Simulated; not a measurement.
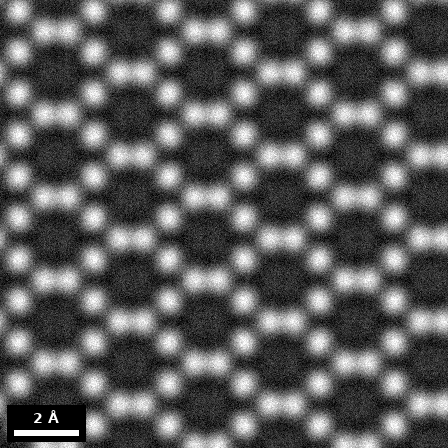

HRTEM-like image of Rh (P6_3/mmc, No. 194). Simulated in the weak-phase-object approximation with neutral-atom potentials: 300 kV, Cs = −13 µm, defocus +61 Å (negative is underfocus), defocus spread 12 Å, aperture 1.52 1/Å. Shot noise was added. Structure used: coordinates from a relaxation with the program, DFT PBE, scalar-relativistic, plane waves, PAW.

```yaml
crystal:
  lattice:
    - [2.71108, 0.00000, 0.00000]
    - [-1.35554, 2.34786, 0.00000]
    - [0.00000, 0.00000, 8.84217]
  atoms:
    - { symbol: Rh, position: [0.00000, 0.00000, 0.00000] }
    - { symbol: Rh, position: [0.33333, 0.66667, 0.25000] }
    - { symbol: Rh, position: [0.00000, 0.00000, 0.50000] }
    - { symbol: Rh, position: [0.66667, 0.33333, 0.75000] }
```

Q: Along which zone axis is the crystal seen: [210], [201], [101] or [421]? (Directions equivalent by symmetry count as one.)

A: [101]. The projected cells are 1.36 × 2.21 Å, 90° for [210]; 2.31 × 2.62 Å, 116° for [201]; 2.59 × 2.68 Å, 119° for [101]; 2.10 × 2.10 Å, 100° for [421], and the image repeats as the [101] one does.

The PBE cell relaxation behind this (4 atoms in its input) needed 45 s (wall time) on one thread (processor not recorded). The program was a development build.
